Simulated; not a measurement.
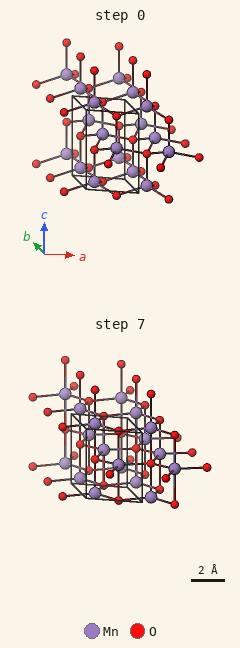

The structure of crystalline MnO (set up in P6_3mc) before (top) and after (bottom) a relaxation, at one scale.

A ball-and-stick model of the cell of the calculation, repeated 2 × 3 × 1 with one cell outlined, seen slightly off an axis.

Case: volume × 0.91, shape and atoms relaxed.

All numbers below come from DFT PBEsol, scalar-relativistic, plane waves, PAW. Set-up: plane-wave cutoff 420 eV; k-point mesh 12 × 12 × 8; occupations gaussian; smearing width 0.1 eV; collinear spin; cell relaxed at fixed volume; force threshold 0.01 eV/Å; at most 30 steps.

Question: What changed between the two?

Answer: The run was cut off at its time limit before the relaxation converged, so the last structure is only a point on the way. The largest moves relative to the cell, 0.19 Å, are those of Mn and O atoms. Largest moves by element: O 0.19 Å, Mn 0.19 Å. The drawn cell changes at constant volume: a = b 3.323 → 3.554 Å (+6.9 %), c 5.042 → 4.409 Å (−12.6 %). Near-neighbour distances that change, for instance: Mn–O 3.019 → 2.265 Å, Mn–O 2.023 → 2.144 Å, Mn–O 1.982 → 2.053 Å. New near contacts form, among them: Mn–O (3.02 → 2.26 Å). Bond angles that change, for instance: O–Mn–O 104.6° → 91.7°, Mn–O–Mn 104.6° → 91.7°, O–Mn–O 113.9° → 119.9°. The space group stays P6_3mc (No. 186). The energy falls by 0.106 eV per cell of the calculation in 6 accepted moves (7 points after the start). Largest force component: 0.041 eV/Å at the start, 0.19 eV/Å at the end. The pressure goes from 11.91 to 2.30 GPa. The line search rejected the trial step at point 2 of the run, counted from 0. The run took 6.6 min on 1 thread of Arm Neoverse V1, on a shared host, peak memory 0.52 GiB.
